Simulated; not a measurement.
# Geometry relaxation, with input and output: Cu₁₀N (part 3 of 3)

Continued. System: Cu₁₀N (slab, 11 atoms in the cell). Method: DFT LDA, scalar-relativistic, plane waves, PAW, no spin polarisation; cutoff 420 eV, 8×8×1 k-mesh, Gaussian smearing of 0.1 eV. The structure derives from an entry of the Crystallography Open Database. The input holds or restrains some coordinates.

Geometry of the input (Å; fractional positions):
```
3.5186  0.0000  0.0000
0.0000  3.5186  0.0000
0.0000  0.0000  26.0373
Cu 0.0000  0.5000  0.3265
Cu 0.5000  0.0000  0.3265
Cu 0.5000  0.5000  0.3940
Cu 0.0000  0.0000  0.3940
Cu 0.0000  0.5000  0.4614
Cu 0.5000  0.0000  0.4614
Cu 0.5000  0.5000  0.5289
Cu 0.0000  0.0000  0.5289
Cu 0.0000  0.5000  0.5939
Cu 0.5000  0.0000  0.5939
N  0.7500  0.2500  0.6561
```

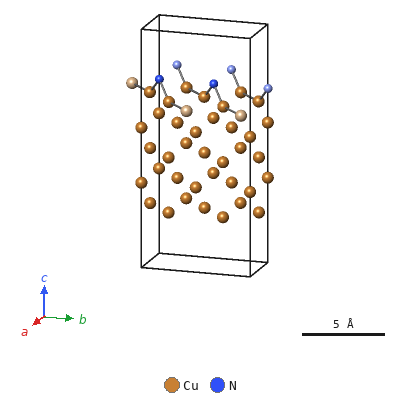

The geometry at step 4 of the log (ball-and-stick view of the 1 × 2 repeat of the cell, with the vacuum cut short, seen slightly off an axis; neighbours outside the cell are drawn fainter).

The program's output, continued:
```
--- Forces (eV/Å), atoms counted from 1 ---
  atom   1  Cu     0.00052415     0.00052415     0.24932268
  atom   2  Cu    -0.00052415    -0.00052415     0.24932268
  atom   3  Cu    -0.00209048     0.00209048    -0.24985508
  atom   4  Cu     0.00209048    -0.00209048    -0.24985508
  atom   5  Cu     0.00028561     0.00028561    -0.00072122
  atom   6  Cu    -0.00028561    -0.00028561    -0.00072122
  atom   7  Cu    -0.00006193     0.00006193     0.00047261
  atom   8  Cu     0.00006193    -0.00006193     0.00047261
  atom   9  Cu     0.00011943     0.00011943     0.00158166
  atom  10  Cu    -0.00011943    -0.00011943     0.00158166
  atom  11  N     -0.00000000    -0.00000000    -0.00153285
  max |Σ_I F_I| component: 6.85e-5 eV/Å
--- Band table (eV; the first three rows and the last of 21) ---
  k-point 0: bands = ["-109.9702", "-109.9543", "-109.5118", "-109.4980", "-109.4908", "-109.4892", "-109.4731", "-109.4608", "-109.0393", "-109.0254", "-68.1067", "-68.0417", "-67.7025", "-67.6352", "-67.5834", "-67.5405", "-67.3792", "-67.3770", "-67.3664", "-67.3409", "-67.3394", "-67.3152", "-67.3139", "-67.3046", "-67.3031", "-67.3006", "-67.2963", "-67.2945", "-67.2874", "-67.2677", "-67.2648", "-67.2566", "-67.2383", "-67.2361", "-66.9117", "-66.9107", "-66.8405", "-66.8393", "-66.8214", "-66.8098", "-11.7517", "-7.1225", "-5.7710", "-4.0110", "-3.0929", "-3.0143", "-2.8722", "-2.8480", "-2.6104", "-2.5910", "-2.5476", "-2.3300", "-2.3141", "-2.2323", "-2.1844", "-1.9217", "-1.9091", "-1.7685", "-1.7404", "-1.2878", "-1.2342", "-1.2062", "-0.9043", "-0.7860", "-0.7026", "-0.5539", "-0.5238", "-0.3479", "-0.3309", "-0.3014", "-0.1808", "-0.1282", "-0.0664", "-0.0266", "0.0542", "0.1901", "0.2406", "0.3053", "0.3761", "0.4094", "0.4797", "0.4896", "0.5867", "0.5952", "0.6058", "0.6410", "0.6609", "0.7494", "0.8645", "0.8649", "0.8968", "0.9035", "0.9128", "0.9332", "1.3189", "2.1295", "2.5257", "2.8755", "2.9445", "4.5841", "4.6795", "5.5110", "6.3828", "7.2547", "7.4077", "8.5328", "8.6568", "9.2082", "9.9013", "10.2778", "10.2809", "10.2999", "10.7643", "10.8731", "10.9742", "11.1852", "11.8147"]
  k-point 1: bands = ["-109.9697", "-109.9548", "-109.5109", "-109.4977", "-109.4914", "-109.4897", "-109.4726", "-109.4614", "-109.0388", "-109.0259", "-68.1047", "-68.0437", "-67.7000", "-67.6378", "-67.5822", "-67.5419", "-67.3765", "-67.3738", "-67.3643", "-67.3422", "-67.3376", "-67.3177", "-67.3125", "-67.3060", "-67.3024", "-67.3005", "-67.2969", "-67.2925", "-67.2862", "-67.2721", "-67.2681", "-67.2544", "-67.2410", "-67.2382", "-66.9090", "-66.9080", "-66.8432", "-66.8421", "-66.8209", "-66.8102", "-11.7083", "-6.9294", "-5.6024", "-3.8807", "-3.0565", "-2.9118", "-2.8528", "-2.7308", "-2.6098", "-2.5543", "-2.4492", "-2.2852", "-2.2586", "-2.1813", "-2.1603", "-1.9163", "-1.8446", "-1.7241", "-1.6944", "-1.3056", "-1.2483", "-1.1862", "-0.8871", "-0.7775", "-0.7180", "-0.6396", "-0.5565", "-0.4886", "-0.4304", "-0.3285", "-0.1705", "-0.1457", "-0.1173", "-0.0859", "0.0259", "0.1116", "0.2107", "0.2258", "0.2699", "0.3321", "0.3746", "0.4395", "0.4931", "0.5363", "0.5691", "0.5973", "0.6908", "0.7191", "0.7306", "0.8144", "0.8343", "0.8491", "0.8585", "1.1754", "1.1986", "2.1305", "2.3742", "2.6868", "3.3540", "3.7946", "5.0565", "5.3151", "6.0670", "7.0844", "7.4579", "7.9468", "8.7211", "9.2691", "9.4818", "10.1465", "10.3526", "10.5953", "11.0005", "11.0581", "11.6145", "11.8588", "12.2195"]
  k-point 2: bands = ["-109.9682", "-109.9563", "-109.5085", "-109.4967", "-109.4934", "-109.4908", "-109.4715", "-109.4628", "-109.0373", "-109.0274", "-68.0994", "-68.0490", "-67.6930", "-67.6453", "-67.5789", "-67.5458", "-67.3696", "-67.3651", "-67.3580", "-67.3448", "-67.3319", "-67.3213", "-67.3173", "-67.3080", "-67.3026", "-67.2982", "-67.2938", "-67.2904", "-67.2856", "-67.2785", "-67.2743", "-67.2543", "-67.2478", "-67.2432", "-66.9014", "-66.9004", "-66.8511", "-66.8499", "-66.8195", "-66.8114", "-11.6009", "-6.3626", "-5.1174", "-3.5518", "-3.0343", "-2.7947", "-2.6760", "-2.6248", "-2.4078", "-2.3825", "-2.2030", "-2.1619", "-2.1171", "-2.0599", "-2.0215", "-1.9037", "-1.7027", "-1.6770", "-1.5833", "-1.3191", "-1.2373", "-1.1783", "-0.9065", "-0.8645", "-0.7520", "-0.6919", "-0.6656", "-0.6599", "-0.6310", "-0.5349", "-0.4691", "-0.3767", "-0.2646", "-0.1327", "-0.0769", "-0.0152", "0.0303", "0.1419", "0.1618", "0.1980", "0.2857", "0.3452", "0.3516", "0.4277", "0.4398", "0.4614", "0.5081", "0.5821", "0.6200", "0.6370", "0.6683", "0.8334", "0.8657", "0.9240", "1.3010", "1.6418", "2.1623", "2.6448", "2.8147", "3.7571", "4.4278", "5.5561", "6.1192", "6.9439", "7.6935", "8.0351", "8.5975", "9.2851", "9.9655", "10.0602", "10.6456", "10.7299", "11.1402", "11.4081", "11.5351", "12.3447", "12.6744"]
  k-point 20: bands = ["-109.9634", "-109.9609", "-109.4978", "-109.4978", "-109.4962", "-109.4962", "-109.4678", "-109.4678", "-109.0324", "-109.0324", "-68.1096", "-68.0412", "-67.7127", "-67.6268", "-67.5809", "-67.5442", "-67.3858", "-67.3843", "-67.3784", "-67.3741", "-67.3450", "-67.3395", "-67.3055", "-67.3030", "-67.2914", "-67.2857", "-67.2786", "-67.2775", "-67.2726", "-67.2678", "-67.2643", "-67.2616", "-67.2395", "-67.2358", "-66.9181", "-66.9171", "-66.8348", "-66.8336", "-66.8151", "-66.8149", "-11.2794", "-3.1003", "-3.0906", "-3.0507", "-3.0353", "-2.9018", "-2.8530", "-2.8510", "-2.6091", "-2.3296", "-2.1960", "-2.1631", "-2.1330", "-1.5983", "-1.3512", "-1.1596", "-1.1180", "-1.1115", "-1.0988", "-1.0614", "-1.0032", "-0.9792", "-0.9673", "-0.9155", "-0.7821", "-0.7774", "-0.7658", "-0.7278", "-0.7017", "-0.6518", "-0.6356", "-0.6111", "-0.5080", "-0.4961", "-0.4309", "-0.3296", "-0.2410", "-0.1253", "-0.0951", "0.0373", "0.1900", "0.3895", "0.4012", "0.4076", "0.4822", "0.5123", "0.6051", "0.6853", "0.6947", "0.7935", "0.7985", "0.8032", "1.1918", "1.4931", "1.7481", "1.7744", "1.9153", "1.9537", "2.1695", "2.1774", "2.3844", "2.3864", "4.2163", "4.8153", "5.9556", "5.9717", "7.3968", "7.8681", "8.0770", "8.3137", "9.4358", "10.2987", "10.6380", "10.9459", "11.3901", "12.7180", "12.9518"]
--- Relaxed structure (6 steps of the walk, 6 accepted, 0 SCFs on fresh bases) ---
  F+E_penalty+E_count = -65925.43594485 eV   max|allowed force component| = 1.582e-3 eV/Å
  atoms:
    - { symbol: Cu, position: [0.0, 0.5, 0.3264550412000001] }
    - { symbol: Cu, position: [0.5, 0.0, 0.3264550412000001] }
    - { symbol: Cu, position: [0.5, 0.5, 0.39402428280000007] }
    - { symbol: Cu, position: [0.0, 0.0, 0.39402428280000007] }
    - { symbol: Cu, position: [0.0006215201492307269, 0.5006215201492308, 0.4614895744919011] }
    - { symbol: Cu, position: [0.49937847985076933, -0.0006215201492307268, 0.4614895744919011] }
    - { symbol: Cu, position: [0.4998259737045885, 0.5001740262954116, 0.5290609999372851] }
    - { symbol: Cu, position: [0.00017402629541150952, -0.00017402629541150903, 0.5290609999372851] }
    - { symbol: Cu, position: [0.013071062127665107, 0.5130710621276652, 0.5975558112270674] }
    - { symbol: Cu, position: [0.4869289378723349, -0.013071062127665102, 0.5975558112270674] }
    - { symbol: N, position: [0.75, 0.25, 0.6413078971924707] }
```

Trajectory as extended XYZ (Å, eV, eV/Å), 6 frames, from step=1 to step=6:
```
11
Lattice="3.5186 0.0000 0.0000 0.0000 3.5186 0.0000 0.0000 0.0000 26.0373" Properties=species:S:1:pos:R:3:forces:R:3 step=1 energy=-65924.28554
Cu    0.0000    1.7593    8.5000    0.0017   0.0017   0.2469
Cu    1.7593    0.0000    8.5000   -0.0017  -0.0017   0.2469
Cu    1.7593    1.7593   10.2593   -0.0145   0.0145  -0.2644
Cu    0.0000    0.0000   10.2593    0.0145  -0.0145  -0.2644
Cu    0.0000    1.7593   12.0135    0.0189   0.0189   0.0063
Cu    1.7593    0.0000   12.0135   -0.0189  -0.0189   0.0063
Cu    1.7593    1.7593   13.7720   -0.0678   0.0678  -0.3244
Cu    0.0000    0.0000   13.7720    0.0678  -0.0678  -0.3244
Cu    0.0000    1.7593   15.4630   -0.5777  -0.5777   2.3128
Cu    1.7593    0.0000   15.4630    0.5777   0.5777   2.3128
N     2.6390    0.8797   17.0830    0.0000   0.0000  -3.9565
11
Lattice="3.5186 0.0000 0.0000 0.0000 3.5186 0.0000 0.0000 0.0000 26.0373" Properties=species:S:1:pos:R:3:forces:R:3 step=2 energy=-65924.94044
Cu    0.0000    1.7593    8.5000    0.0017   0.0017   0.2465
Cu    1.7593    0.0000    8.5000   -0.0017  -0.0017   0.2465
Cu    1.7593    1.7593   10.2593   -0.0101   0.0101  -0.2510
Cu    0.0000    0.0000   10.2593    0.0101  -0.0101  -0.2510
Cu    0.0004    1.7597   12.0150    0.0221   0.0221  -0.0005
Cu    1.7589   -0.0004   12.0150   -0.0221  -0.0221  -0.0005
Cu    1.7593    1.7593   13.7747   -0.0524   0.0524  -0.2622
Cu    0.0000    0.0000   13.7747    0.0524  -0.0524  -0.2622
Cu    0.0089    1.7682   15.4867   -0.5184  -0.5184   1.8460
Cu    1.7505   -0.0089   15.4867    0.5184   0.5184   1.8460
N     2.6390    0.8797   16.9245    0.0000   0.0000  -3.1568
11
Lattice="3.5186 0.0000 0.0000 0.0000 3.5186 0.0000 0.0000 0.0000 26.0373" Properties=species:S:1:pos:R:3:forces:R:3 step=3 energy=-65925.38782
Cu    0.0000    1.7593    8.5000    0.0010   0.0010   0.2488
Cu    1.7593    0.0000    8.5000   -0.0010  -0.0010   0.2488
Cu    1.7593    1.7593   10.2593   -0.0024   0.0024  -0.2368
Cu    0.0000    0.0000   10.2593    0.0024  -0.0024  -0.2368
Cu    0.0015    1.7608   12.0186    0.0112   0.0112   0.0267
Cu    1.7578   -0.0015   12.0186   -0.0112  -0.0112   0.0267
Cu    1.7566    1.7621   13.7862   -0.0489   0.0489  -0.0497
Cu    0.0027   -0.0027   13.7862    0.0489  -0.0489  -0.0497
Cu    0.0064    1.7657   15.5658    0.6956   0.6956  -0.3205
Cu    1.7529   -0.0064   15.5658   -0.6956  -0.6956  -0.3205
N     2.6390    0.8797   16.7296    0.0000   0.0000   0.6633
11
Lattice="3.5186 0.0000 0.0000 0.0000 3.5186 0.0000 0.0000 0.0000 26.0373" Properties=species:S:1:pos:R:3:forces:R:3 step=4 energy=-65925.42760
Cu    0.0000    1.7593    8.5000    0.0005   0.0005   0.2489
Cu    1.7593    0.0000    8.5000   -0.0005  -0.0005   0.2489
Cu    1.7593    1.7593   10.2593   -0.0014   0.0014  -0.2496
Cu    0.0000    0.0000   10.2593    0.0014  -0.0014  -0.2496
Cu    0.0025    1.7618   12.0160    0.0001   0.0001   0.0167
Cu    1.7568   -0.0025   12.0160   -0.0001  -0.0001   0.0167
Cu    1.7594    1.7592   13.7784   -0.0356   0.0356   0.0308
Cu   -0.0001    0.0001   13.7784    0.0356  -0.0356   0.0308
Cu    0.0331    1.7925   15.5718    0.2979   0.2979  -0.2280
Cu    1.7262   -0.0331   15.5718   -0.2979  -0.2979  -0.2280
N     2.6390    0.8797   16.7103    0.0000   0.0000   0.3620
11
Lattice="3.5186 0.0000 0.0000 0.0000 3.5186 0.0000 0.0000 0.0000 26.0373" Properties=species:S:1:pos:R:3:forces:R:3 step=5 energy=-65925.43582
Cu    0.0000    1.7593    8.5000    0.0005   0.0005   0.2492
Cu    1.7593    0.0000    8.5000   -0.0005  -0.0005   0.2492
Cu    1.7593    1.7593   10.2593   -0.0017   0.0017  -0.2493
Cu    0.0000    0.0000   10.2593    0.0017  -0.0017  -0.2493
Cu    0.0023    1.7617   12.0160   -0.0017  -0.0017   0.0024
Cu    1.7570   -0.0023   12.0160    0.0017   0.0017   0.0024
Cu    1.7586    1.7600   13.7763    0.0024  -0.0024  -0.0209
Cu    0.0007   -0.0007   13.7763   -0.0024   0.0024  -0.0209
Cu    0.0456    1.8049   15.5558   -0.0100  -0.0100   0.0374
Cu    1.7137   -0.0456   15.5558    0.0100   0.0100   0.0374
N     2.6390    0.8797   16.6978    0.0000   0.0000  -0.0388
11
Lattice="3.5186 0.0000 0.0000 0.0000 3.5186 0.0000 0.0000 0.0000 26.0373" Properties=species:S:1:pos:R:3:forces:R:3 step=6 energy=-65925.43595
Cu    0.0000    1.7593    8.5000    0.0005   0.0005   0.2493
Cu    1.7593    0.0000    8.5000   -0.0005  -0.0005   0.2493
Cu    1.7593    1.7593   10.2593   -0.0021   0.0021  -0.2499
Cu    0.0000    0.0000   10.2593    0.0021  -0.0021  -0.2499
Cu    0.0022    1.7615   12.0159    0.0003   0.0003  -0.0007
Cu    1.7571   -0.0022   12.0159   -0.0003  -0.0003  -0.0007
Cu    1.7587    1.7599   13.7753   -0.0001   0.0001   0.0005
Cu    0.0006   -0.0006   13.7753    0.0001  -0.0001   0.0005
Cu    0.0460    1.8053   15.5587    0.0001   0.0001   0.0016
Cu    1.7133   -0.0460   15.5587   -0.0001  -0.0001   0.0016
N     2.6390    0.8797   16.6979    0.0000   0.0000  -0.0015
```

Key numbers:

- outcome: converged under the restraints of the input
- electrons treated: 195
- free energy: −65925.4359 eV
- work function, top face: 7.12 eV
- work function, bottom face: 4.92 eV
- Fermi energy: 2.461 eV
- gap on the k-point mesh: none (metallic)
- final volume: 322.36 Å³
- work function (upper face): 7.12 eV
- largest force (length of the vector) at the end, held atoms and coordinates included: 0.250 eV/Å
- hardware: 2 threads of Intel Xeon @ 2.10GHz (Emerald Rapids), 189 GiB of memory available, shared host
- wall time: 7.9 min (CPU time 15 min)
- peak memory: 1 GiB

The program warns: the exchange-correlation potential is rough where the density is thin. The cell holds an odd number of electrons but the run has no spin polarisation.
